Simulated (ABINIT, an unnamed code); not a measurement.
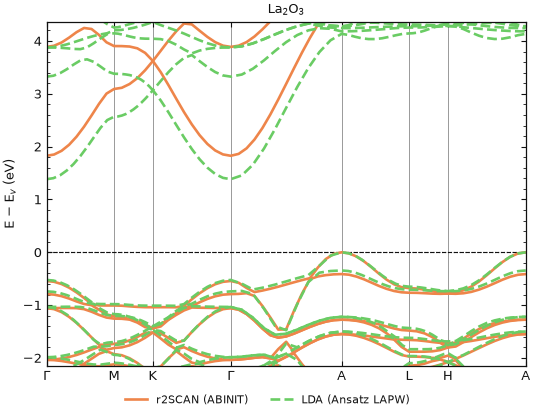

Band structures of La$_{2}$O$_{3}$, space group P-62m (No. 189), 5 atoms in the cell (a = 6.267 Å, c = 3.300 Å (hexagonal axes)), by two methods on the same cell. Each is counted from its own valence-band top.

Question: What changes from one method to the other?

Answer: r2SCAN (ABINIT) gives a gap of 1.83 eV along the path and LDA (unnamed-code LAPW) gives a gap of 1.38 eV along the path.

Settings. r2SCAN (ABINIT): JTH PAW PBE v2.0, no spin polarisation, no spin-orbit coupling, 4×4×7 k mesh, 762 eV cutoff, Fermi-Dirac smearing of 0.05 eV (ABINIT 10.8.3 (patched build)). LDA (unnamed-code LAPW): all-electron LAPW, no spin polarisation, no spin-orbit coupling, 5×5×8 k mesh, Fermi-Dirac smearing of 0.05 eV (unnamed code).

Bands are joined in order of energy. The two runs differ in program as well. Spin-orbit coupling is left out, which matters for La. Semilocal functionals put the empty 4f levels of La too low. LDA, GGA and most meta-GGA functionals understate gaps. The usual form of La2O3 is the A type (P-3m1). r2SCAN (ABINIT): the PAW data sets were made with another functional.

Wall time with 5 atoms in the input: LDA band structure in the unnamed code, 25 s on 4 threads of Intel Xeon Platinum 8375C (Ice Lake). Time covers all that its run computed. The hosts were shared, so the times are rough. The unnamed code was a development build.
